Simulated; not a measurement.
**Single-point calculation, with input and output: HfN**

The run: single-point calculation of HfN (2 atoms in the cell). Method and program: DFT PBEsol, scalar-relativistic, plane waves, PAW, no spin polarisation.

The structure derives from an entry of the Crystallography Open Database. It belongs to a series of runs on one base structure; here: atom 2 (N) moved by (-0.600, -0.600) A along [1 1 0] and z. Figures and captions count atoms from 1; the log counts them from 0 in places.

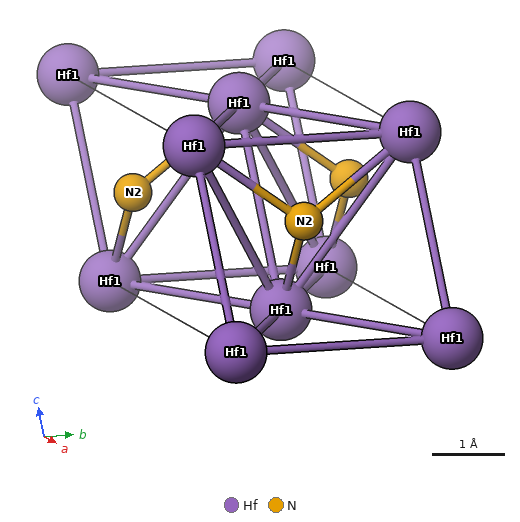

*The structure as given in the input (ball-and-stick view of the cell 2 times as large as that of the calculation, set on its symmetry axes, seen slightly off an axis; atoms are numbered from 1 in the order of the input). An atom can appear more than once, as a periodic image.*

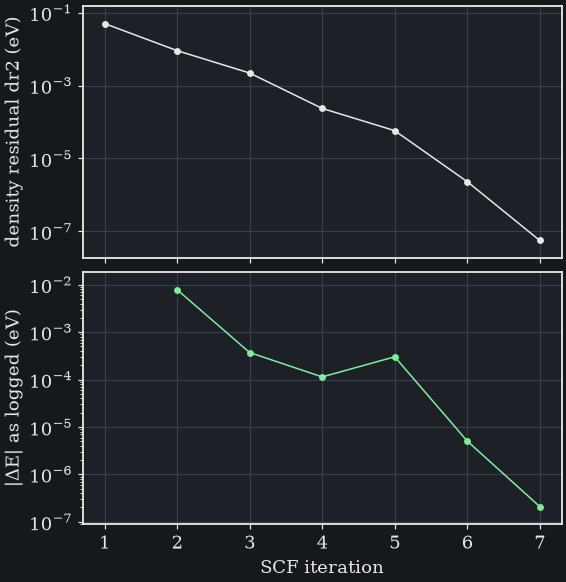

*Convergence of the self-consistent field: density residual dr2 and size of the energy change against the SCF iteration.*

The residual falls at every step.

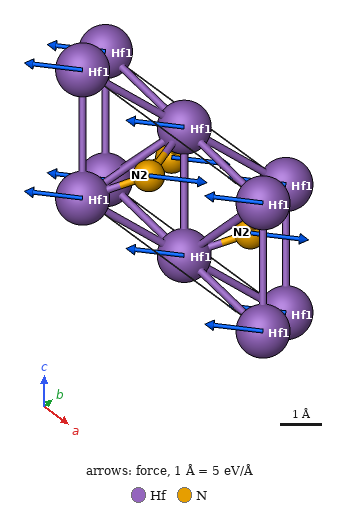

*Forces on the atoms as blue arrows (ball-and-stick view of the cell 2 times as large as that of the calculation, set on its symmetry axes, seen slightly off an axis; atoms are numbered from 1 in the order of the input).*

The largest act on Hf1 (7.39 eV/Å); N2 (7.39 eV/Å). The geometry is not a stationary point of this energy.

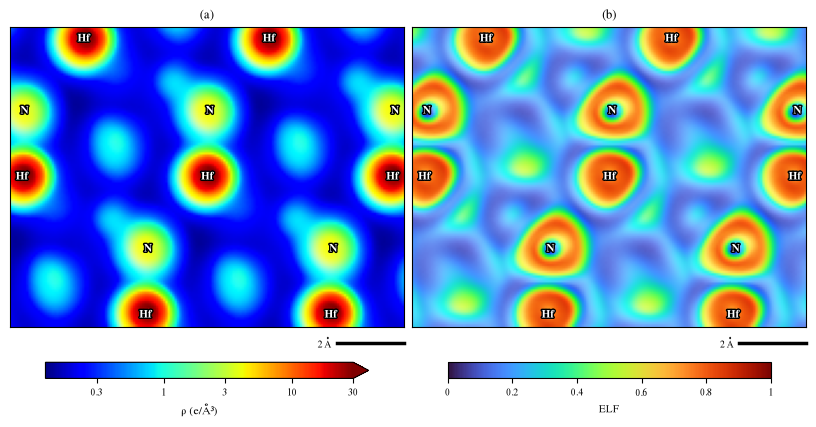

*(a) valence electron density; (b) electron localisation function on the (011) plane of the conventional cell.*

Hf–N (1.97 Å): ρ at the midpoint is about 1.1 e/Å³, with its minimum of 1 e/Å³ about 1.1 Å from Hf; the ELF peaks at about 0.80 in the valence shell of N, 0.6 Å from its nucleus, and drops to about 0.25 between the two atoms (a polar contact without a shared pair, in a metal). Away from the nuclei the density in this plane falls to 0.12 e/Å³ at its lowest. The strong features right at Hf lie inside the PAW spheres (semicore, d or f shells) and say nothing about bonding. The fields are those of the smooth PAW valence density.

The input that produced these results follows, with the program's output.

Input
```yaml
crystal:
  lattice:
    - [0.0, 2.2507757579, 2.2507757579]
    - [2.2507757579, 0.0, 2.2507757579]
    - [2.2507757579, 2.2507757579, 0.0]
  atoms:
    - { symbol: Hf, position: [0.0, 0.0, 0.0] }
    - { symbol: "N", position: [0.3667126217, 0.3667126217, 0.4447905602] }
basis:
  ecutwfc: 420
kpoints:
  mp_grid: { grid: [22, 22, 22] }
hamiltonian:
  xc: pbesol
scf:
  occupations: { method: gaussian, width: 0.15 }
output:
  forces: true
  stress: true
  eigenvalues: true
  write_density: true
  write_potential: true
  elf: true
  volumetric_format: npy
```

Command:
```bash
dft run input.yaml --threads 2 --pin off --max-ram 5120MiB --backend cpu --events-out ev --progress --plain --runs-dir out
```

The program's output
```
Engine: dft, x86_64-unknown-linux-gnu
Pseudopotentials: kind: paw
Pseudopotential: Hf, paw, valence charge 26, recommended cutoff 420 eV (normal), Hf.paw
Pseudopotential: N, paw, valence charge 5, recommended cutoff 420 eV (normal), N.paw
Functional definition: PBEsol
  exchange = pbesol_x
  correlation = pbesol_c
Crystal: 2 atoms, lattice volume = 22.805 Å³
Basis set: ecut = 420 eV, 459 PW (Γ), exchange–correlation on 48×48×48 points (8 copies of the dense FFT grid, shifted against one another)
Bands: 20, of which v1, the nominal top of the filled ones, is band 16 counted from 1 (15 counted from 0)
Symmetry: 2 space group operations
Space group: Cm (ITA 8), of the structure as read, at distance tolerance 2.8e-5 Å
k-points: 2796 of 10648 (time reversal used)
Non-local potential: Hf, projectors of the file, l = 0: 3, l = 1: 2, l = 2: 2, l = 3: 3
Non-local potential: N, projectors of the file, l = 0: 2, l = 1: 2, l = 2: 1
PAW form: soft (Blöchl's): semilocal exchange-correlation on the pseudo side does not see the compensation charge
PAW frozen core: Hf, regenerated for the run's functional, and the local potential with it (the file was generated under x = pbe(κ = 0.804, μ = 0.2195149727645171), c = pbe(β = 0.06672455060314922))
PAW frozen core: N, regenerated for the run's functional, and the local potential with it (the file was generated under x = pbe(κ = 0.804, μ = 0.2195149727645171), c = pbe(β = 0.06672455060314922))
PAW one-centre angular grid: Hf, 590 points (default); XC on 64 Gauss nodes
PAW one-centre angular grid: N, 110 points (default); XC on 64 Gauss nodes
Initial density: superposition of atomic densities (neutral atoms: chi_scale 0, normalization atom), corrected by the library's trained network
Initial wavefunctions: pseudopotential atomic-orbital guess
Functional: x = pbesol(κ = 0.804, μ = 0.12345679012345678), c = pbesol(β = 0.046)
SCF iter   1: F=—  HF=-15977.038239 eV  |F-HF|=—  |Δ(HF+E_count)|=         —  Δρ=1.74e-2  dr2=5.07e-2  ethr=1.77e-3  ⟨swp⟩=5.0  Hψ=242357  notcnv=0
preconditioner: auto → Kerker (q_TF=auto, 2.872 Å⁻¹)  [metal: Δε(μ)=0.001 eV  Ē_g=18.865 eV  σ=0.150 eV  W_gap=0.00  n_scr=14 (ndim 8)  ℏωp=41.9 eV  f_vac=0.000  D(μ)=0.55/eV (n_scr^D=0)]
SCF iter   2: F=—  HF=-15977.030331 eV  |F-HF|=—  |Δ(HF+E_count)|=   7.91e-3  Δρ=7.37e-3  dr2=9.14e-3  ethr=1.64e-4  ⟨swp⟩=1.0  Hψ=78433  notcnv=0
SCF iter   3: F=—  HF=-15977.030704 eV  |F-HF|=—  |Δ(HF+E_count)|=   3.73e-4  Δρ=3.16e-3  dr2=2.22e-3  ethr=2.95e-5  ⟨swp⟩=1.9  Hψ=85889  notcnv=0
SCF iter   4: F=—  HF=-15977.030591 eV  |F-HF|=—  |Δ(HF+E_count)|=   1.14e-4  Δρ=1.03e-3  dr2=2.37e-4  ethr=7.17e-6  ⟨swp⟩=2.2  Hψ=91805  notcnv=0
SCF iter   5: F=—  HF=-15977.030287 eV  |F-HF|=—  |Δ(HF+E_count)|=   3.03e-4  Δρ=5.61e-4  dr2=5.81e-5  ethr=7.65e-7  ⟨swp⟩=2.1  Hψ=98811  notcnv=0
SCF iter   6: F=—  HF=-15977.030292 eV  |F-HF|=—  |Δ(HF+E_count)|=   5.05e-6  Δρ=1.17e-4  dr2=2.31e-6  ethr=1.87e-7  ⟨swp⟩=2.1  Hψ=86839  notcnv=0  defer=1
SCF iter   7: F=-15977.030292 eV  HF=-15977.030292 eV  |F-HF|=1.20e-8  |Δ(HF+E_count)|=   2.09e-7  Δρ=1.83e-5  dr2=5.61e-8  ethr=3.23e-10  ⟨swp⟩=9.2  Hψ=435927  notcnv=0
SCF 1 converged in 7 iterations: F = -15977.030292 eV  dr2 = 5.61e-8
  Residual-converged pass: ⟨swp⟩=1.0  Hψ=67133  notcnv=0  max |occ|·‖R‖ = 7.1e-9 eV (tolerance 1.0e-8 eV)  dr2=5.61e-8  dr2_onsite=9.85e-9  max |Δocc| = 1.3e-11
  greatest PAW one-centre occupation: 0.998 electrons in one spin orbital (limit 2), on the Hf atom at site 0 (counted from 0), in its partial waves of l = 3
SCF converged after 7 iterations
Free energy (F): -15977.030292 eV
Harris-Foulkes:  -15977.030292 eV  (|F-HF|=1.20e-8)
Internal energy: -15977.024190 eV  (E = F + TS)
E sigma→0 (E₀):  -15977.027241 eV
Entropy (-TS):   -0.006103 eV (-3.051 meV/atom)
Fermi energy:    24.009845 eV
--- Per-component energies (eV) ---
  E_band       = 191.322534
  E_kinetic    = 575.118002
  E_local      = -4900.716034  (includes V_loc(G=0)·N_el)
  E_nonlocal   = -1188.038976
  E_hartree    = 2332.841562
  E_xc         = -363.325006
  E_vxc        = -349.995153  (∫ρ·V_xc dr)
  E_paw        = -6935.285577  (= ΣΔE_a)
  E_vpaw       = 1389.275472  (= ΣTr[D̂ρ^β])
  E_aug_tail   = 0.000097  (compensation charges beyond the density's cutoff)
  E_ewald      = -5498.897449
  E_core_change = 1.279190  (= ΣΔE_core)
  E_smearing   = -0.006103  (= −TS)
  E_closure    = -0.000000  (closes the sum)
  Σ components = -15977.030292   (vs F -15977.030292, Δ=0.00e0)
--- Forces (eV/Å), atoms counted from 1 ---
  atom   1  Hf    -0.48765346    -0.48765346    -7.36103074
  atom   2  N      0.48739721     0.48739721     7.36081699
  max |Σ_I F_I| component: 2.56e-4 eV/Å
--- Stress (GPa, compression-positive) ---
       52.282383      -6.325851     -26.275555
       -6.325851      52.282383     -26.275555
      -26.275551     -26.275551     114.661903
  P = ⅓ Tr σ = 73.0756 GPa (730.756 kbar)
--- Band table (eV; the first three rows and the last of 2796) ---
  k-point 0: bands = ["-38.3067", "-7.2373", "-6.8630", "-6.7837", "6.1209", "11.8077", "11.8309", "11.8318", "11.9319", "11.9411", "11.9676", "11.9910", "17.1935", "17.8161", "18.8132", "23.4345", "24.4511", "25.1791", "28.2439", "31.2685"]
  k-point 1: bands = ["-38.3051", "-7.2633", "-6.8672", "-6.7910", "6.1838", "11.8083", "11.8313", "11.8320", "11.9298", "11.9407", "11.9701", "11.9882", "17.2382", "17.7439", "18.8352", "23.3680", "24.5626", "25.1093", "28.2636", "31.3733"]
  k-point 2: bands = ["-38.3005", "-7.3406", "-6.8793", "-6.8094", "6.3667", "11.8091", "11.8308", "11.8350", "11.9238", "11.9391", "11.9775", "11.9808", "17.3684", "17.5474", "18.8888", "23.2452", "24.7992", "24.9249", "28.3268", "31.6500"]
  k-point 2795: bands = ["-38.2416", "-7.7537", "-7.2722", "-6.9651", "7.2934", "11.8162", "11.8249", "11.8904", "11.9333", "11.9348", "11.9941", "12.1215", "16.2776", "16.4010", "16.7263", "26.3538", "28.2286", "28.6371", "31.7819", "32.4928"]
```

Key numbers

| quantity | value |
| --- | --- |
| outcome | converged |
| space group (tolerance 0.01 Å) | Cm (8) |
| electrons treated | 31 |
| free energy | −15977.0303 eV |
| Fermi energy | 24.010 eV |
| gap on the k-point mesh | none (metallic) |
| pressure | 73.08 GPa |
| largest force (length of the vector) | 7.393 eV/Å |
| hardware | 2 threads of AMD EPYC (Zen 3), 189 GiB of memory available, shared host |
| wall time | 3.2 min (CPU time 6 min) |
| peak memory | 1.5 GiB |

Remarks

Spin–orbit coupling is left out, which matters for Hf. The cell holds an odd number of electrons but the run has no spin polarisation.
